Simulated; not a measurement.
GaSb: several calculations on one system

## 1. Relaxation

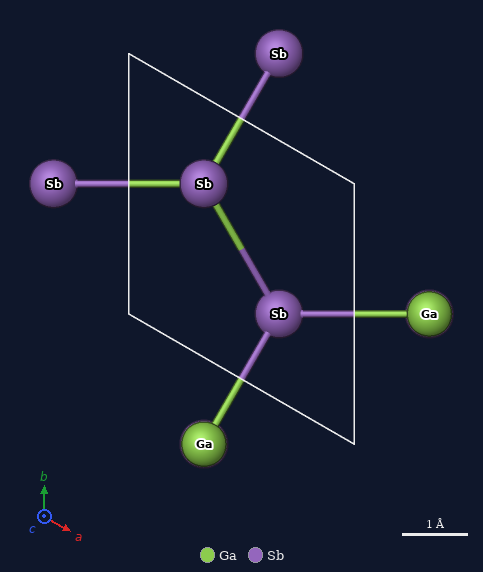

Starting structure of solid GaSb (set up in P6_3mc). Style: ball-and-stick. Shown: the cell of the calculation, along the c axis.

Case: relaxed at 20 GPa.

Level of theory: DFT PBE, scalar-relativistic, plane waves, PAW.

Input
```yaml
crystal:
  lattice:
    - [4.0444450717, 0.0, 0.0]
    - [-2.0222225359, 3.5025921763, 0.0]
    - [0.0, 0.0, 6.6892507797]
  atoms:
    - { symbol: Ga, position: [0.6666666667, 0.3333333333, 0.5010249346] }
    - { symbol: Ga, position: [0.3333333333, 0.6666666667, 0.0010249346] }
    - { symbol: Sb, position: [0.6666666667, 0.3333333333, 0.8738750654] }
    - { symbol: Sb, position: [0.3333333333, 0.6666666667, 0.3738750654] }
basis:
  ecutwfc: 420
kpoints:
  mp_grid: { grid: [12, 12, 6] }
hamiltonian:
  xc: pbe
scf:
  occupations: { method: gaussian, width: 0.1 }
output:
  forces: true
  stress: true
  eigenvalues: true
relax:
  adjacent_minimum: "off"
  f_tol: 0.008
  max_steps: 50
  cell: { stress_tol: 0.08, p_target: 20.0 }
```

Command:
```bash
dft run input.yaml --threads 1 --pin off --max-ram 2560MiB --backend cpu --events-out ev --progress --plain --runs-dir out
```

### Where does the relaxation end?

After 2 accepted moves (3 points after the start) the energy has risen by 38.2 meV per atom. With the target pressure of 20 GPa, the enthalpy E + pV changes by −1.8 meV per atom. Largest force component: 0.036 eV/Å at the start, 0.0057 eV/Å at the end. Pressure: 18.31 GPa at the start and 19.98 GPa at the end. The SCF was repeated once at an unchanged geometry on a basis and grid sized afresh for the cell, which shifted the energy by 0.1 meV per atom at most. The largest moves relative to the cell, 0.005 Å, are those of Ga1, Ga2, Sb3 and Sb4. Sb4 goes along −c. By element the largest moves are Sb 0.005 Å, Ga 0.005 Å. Cell: a = b 4.044 → 4.020 Å (−0.6 %), c 6.689 → 6.679 Å (−0.2 %). Volume −1.4 %. Some distances before and after: Ga1–Sb3 2.494 → 2.481 Å, Ga1–Sb4 2.485 → 2.475 Å. The space group stays P6_3mc (No. 186).

## 2. Relaxation

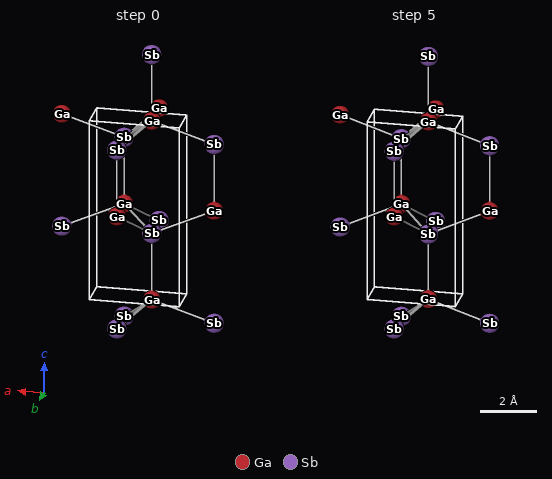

The structure of crystalline GaSb (set up in P6_3mc) before (left) and after (right) a relaxation, at one scale.

Style: ball-and-stick. Shown: the cell of the calculation, from a free direction.

Case: relaxed at 40 GPa.

All numbers below come from DFT PBE, scalar-relativistic, plane waves, PAW.

Input
```yaml
crystal:
  lattice:
    - [3.914326803, 0.0, 0.0]
    - [-1.9571634015, 3.3899064501, 0.0]
    - [0.0, 0.0, 6.503008577]
  atoms:
    - { symbol: Ga, position: [0.6666666667, 0.3333333333, 0.5017094386] }
    - { symbol: Ga, position: [0.3333333333, 0.6666666667, 0.0017094386] }
    - { symbol: Sb, position: [0.6666666667, 0.3333333333, 0.8731905614] }
    - { symbol: Sb, position: [0.3333333333, 0.6666666667, 0.3731905614] }
basis:
  ecutwfc: 420
kpoints:
  mp_grid: { grid: [12, 12, 8] }
hamiltonian:
  xc: pbe
scf:
  occupations: { method: gaussian, width: 0.1 }
output:
  forces: true
  stress: true
  eigenvalues: true
relax:
  adjacent_minimum: "off"
  f_tol: 0.008
  max_steps: 50
  cell: { stress_tol: 0.08, p_target: 40.0 }
```

Run as
```bash
dft run input.yaml --threads 1 --pin off --max-ram 2560MiB --backend cpu --events-out ev --progress --plain --runs-dir out
```

Q: Summarise the run.

A: The largest moves relative to the cell, 0.012 Å, are those of Ga1, Ga2, Sb3 and Sb4. Ga2 goes along +c. By element the largest moves are Ga 0.012 Å, Sb 0.012 Å. Cell: a = b 3.914 → 3.840 Å (−1.9 %), c 6.503 → 6.459 Å (−0.7 %). Volume −4.4 %. Near-neighbour distances that change, for instance: Ga1–Sb3 2.416 → 2.375 Å, Ga1–Sb4 2.410 → 2.376 Å. The space group stays P6_3mc (No. 186). After 4 accepted moves (5 points after the start) the energy has risen by 213 meV per atom. With the target pressure of 40 GPa, the enthalpy E + pV changes by −25.7 meV per atom. The largest force component goes from 0.056 to 0.0018 eV/Å. The pressure goes from 31.79 to 40.00 GPa. The SCF was repeated once at an unchanged geometry on a basis and grid sized afresh for the cell, which shifted the energy by 0.3 meV per atom at most. The run took 110 s on 1 thread of Intel(R) Xeon(R) Platinum 8488C (Sapphire Rapids), on a shared host, peak memory 0.55 GiB.

## 3. A change

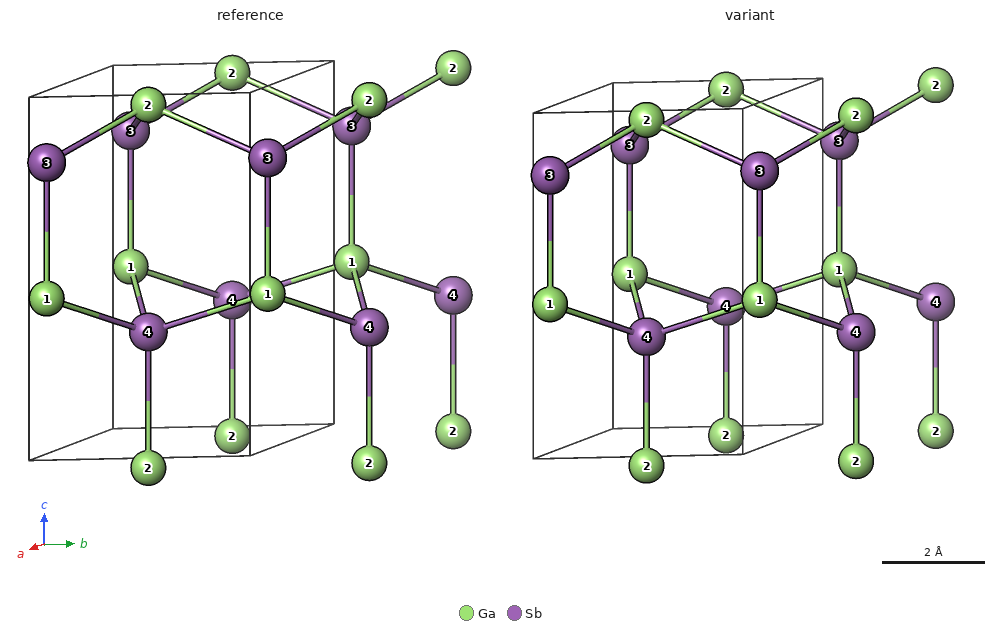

Left: solid GaSb (set up in P6_3mc). Right: the same structure after one change, at the same scale. Style: ball-and-stick. Shown: the cell of the calculation, repeated 2 × 2 × 1 with one cell outlined, slightly off an axis.

Computed with DFT PBE, scalar-relativistic, plane waves, PAW. Set-up: plane-wave cutoff 420 eV; k-point mesh 12 × 12 × 6; occupations gaussian; smearing width 0.1 eV; no spin polarisation.

The crystal is put under a hydrostatic pressure of 10 GPa. Cell and atoms are relaxed at that pressure.

What does the change do?

Energy change: +116 meV per atom. The pressure goes from 0.0 to 10.0 GPa. The volume changes by −14.4 %, with a = b 4.380 → 4.154 Å (−5.2 %), c 7.216 → 6.870 Å (−4.8 %). The largest moves relative to the cell, 0.005 Å, are those of Ga1, Ga2, Sb3 and Sb4. Ga1 goes along +c. Largest moves by element: Ga 0.005 Å, Sb 0.005 Å. Some distances before and after: Ga–Sb 2.700 → 2.561 Å, Ga–Sb 2.687 → 2.552 Å. The space group stays P6_3mc (No. 186).
